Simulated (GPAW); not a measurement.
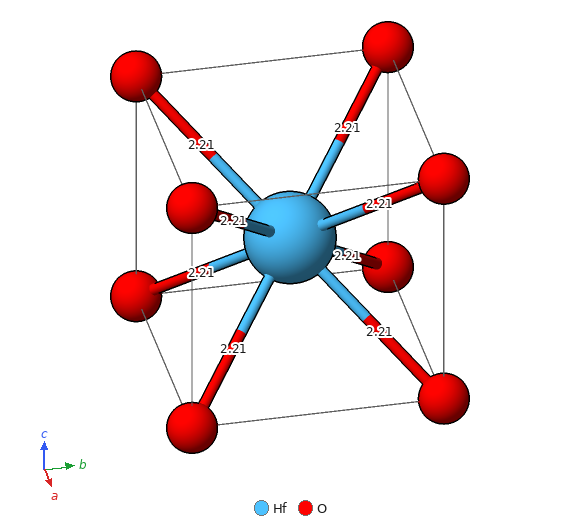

Coordination of Hf in HfO2 (Fm-3m); bond lengths in Å. Shape measures S are computed against regular polyhedra or, for capped shapes, the nearer of the equal-edge and equal-bond forms. Origin: an entry of the Crystallography Open Database, as set up for an electronic-structure calculation.

Question: Name the coordination polyhedron and say how regular it is.

Answer: HfO8: an essentially ideal cube (coordination number 8, S = 0.00; next best hexagonal bipyramid, S = 8.4).

Question: Does the central atom sit at the centroid of its ligands?

Answer: Yes, to within 0.01 Å; the site symmetry is m-3m.

Time and hardware: a run of the PBE single point behind this (3 atoms in its input) took 15 s of wall time on one thread of AMD EPYC 9R45 (Zen 5). The host was shared with other jobs.
